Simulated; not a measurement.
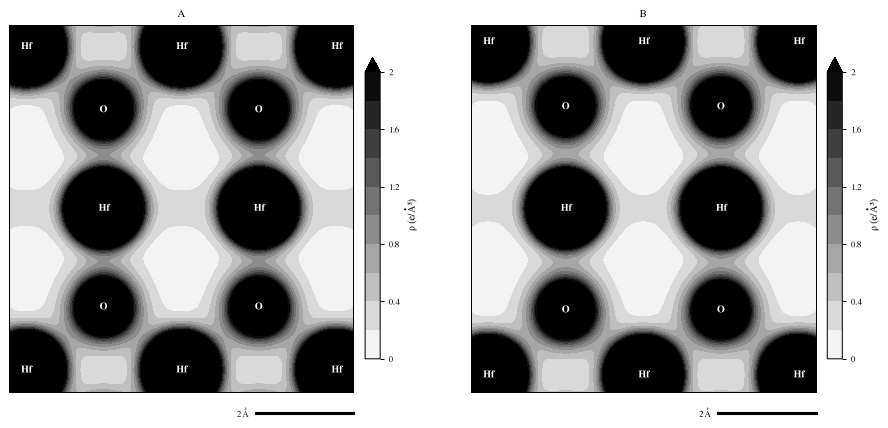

HfO$_{2}$. The valence electron density of two cells that differ in size and shape, on the (110) plane of each (indices in the axes of the calculation cell), at one length scale and on one colour scale: B has 12.4 Å³ an atom and A 11.7.

Theory: DFT LDA, scalar-relativistic, plane waves, PAW.

The density is the valence pseudo-density of a PAW calculation; it isn't the true density close to the nuclei.

### What changes from the larger cell to the smaller?

From the larger cell to the smaller, the shortest Hf–Hf contact goes from 3.19 to 3.19 Å, and the density at its midpoint from 0.22 to 0.24 e/Å³; Hf–O goes from 2.08 to 2.05 Å, and the density at its midpoint from 0.79 to 0.84 e/Å³; the pressure goes from −4.2 to 10 GPa; the Kohn–Sham gap goes from 3.8 eV to 4.0 eV.

Of two timed runs behind this (LDA single point; inputs of 6 atoms), the shorter took 12 s of wall time and the longer 16 s, on one thread of virtual AMD Turin (Zen 5). The hosts were shared, and the program was a development build.
